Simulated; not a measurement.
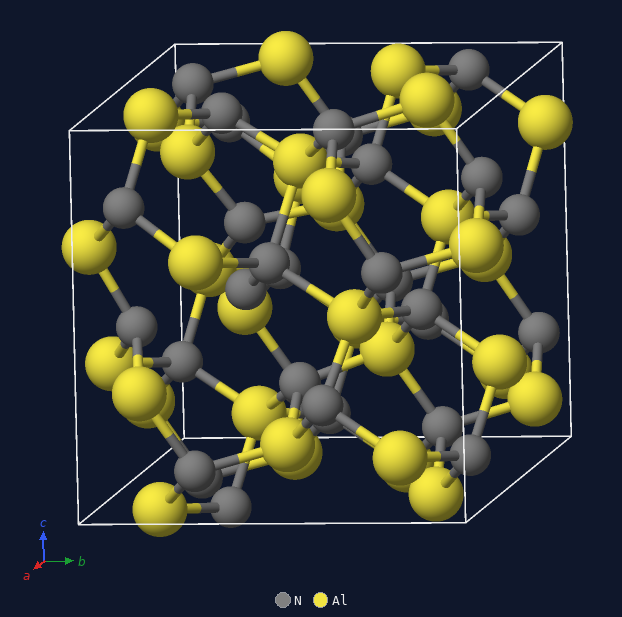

Ball-and-stick representation of a periodic structure, projected slightly off an axis. The parallelepiped is the simulation cell.

The composition is Al$_{23}$N$_{25}$.

Question: What are the neighbours of Al?

Answer: Each Al has four N in a distorted tetrahedral arrangement.

Question: What kind of network do the bonds form?

Answer: The bonds build a three-dimensional framework.

The cell started as a structure listed in the Materials Project, repeated into a supercell with a point defect put in. The atoms were relaxed in a fixed cell with DFT PBE, scalar-relativistic, plane waves, PAW.

A run of the PBE relaxation behind this (48 atoms in its input) took 1.9 min of wall time on 4 threads of Arm Neoverse V1, with a peak memory of 1 GiB. The host was shared, and the program was a development build.
